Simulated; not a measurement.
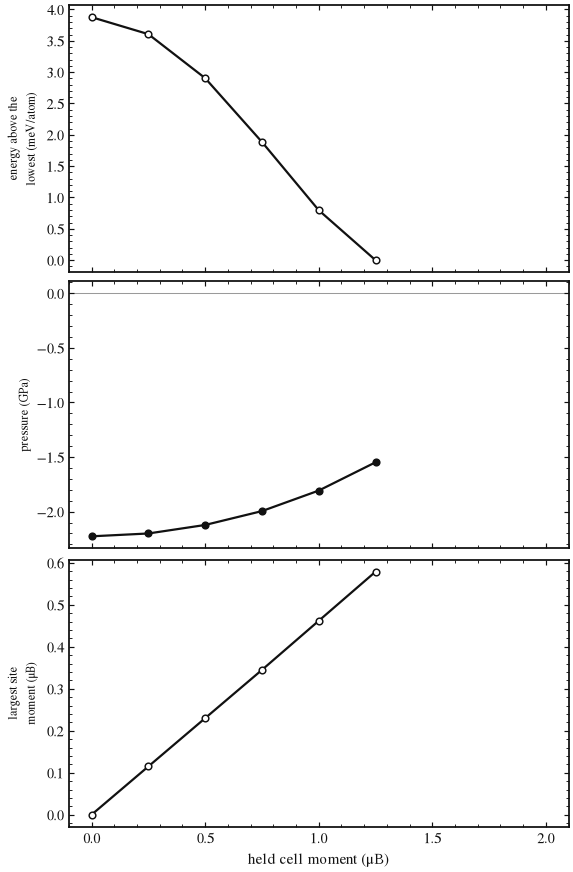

The figure shows the energy above the lowest, pressure and largest site moment against held cell moment for SrOsO₃, space group Pm-3m (No. 221).

Cell as given: a = 3.992 Å, b = 3.992 Å, c = 3.992 Å, α = 90.00°, β = 90.00°, γ = 90.00°; 5 atoms.

Method: fixed-spin-moment curve at fixed atoms: the total collinear moment of the cell is held, energies count from the lowest point of the curve, pressure is positive in compression; plane-wave DFT of a periodic cell. Level: PBE, collinear spin.

cell charge 0 e; exact exchange fraction 0; potentials PAW default; wave cutoff 420 eV; k mesh 10x10x10; occupation rule Gaussian; occupation width 0.1 eV.

The points at held cell moment 1.50 μB, 1.75 μB and 2.00 μB are left out of the plot. What values does the calculation give there?

```csv
held cell moment (μB),energy above the lowest (meV/atom),pressure (GPa),largest site moment (μB)
1.50,3.1,-1.136,0.699
1.75,10.2,-0.490,0.822
2.00,20.3,0.327,0.945
```

Keep in mind: one run started without moments.

Cost: 8 timed runs behind this (PBE single point; inputs of 5 atoms) took 3 to 6.1 s of wall time each (median 5.9 s), on one thread of Intel Xeon 6985P-C (Granite Rapids). The hosts were shared, so the times are rough. The program was a development build.
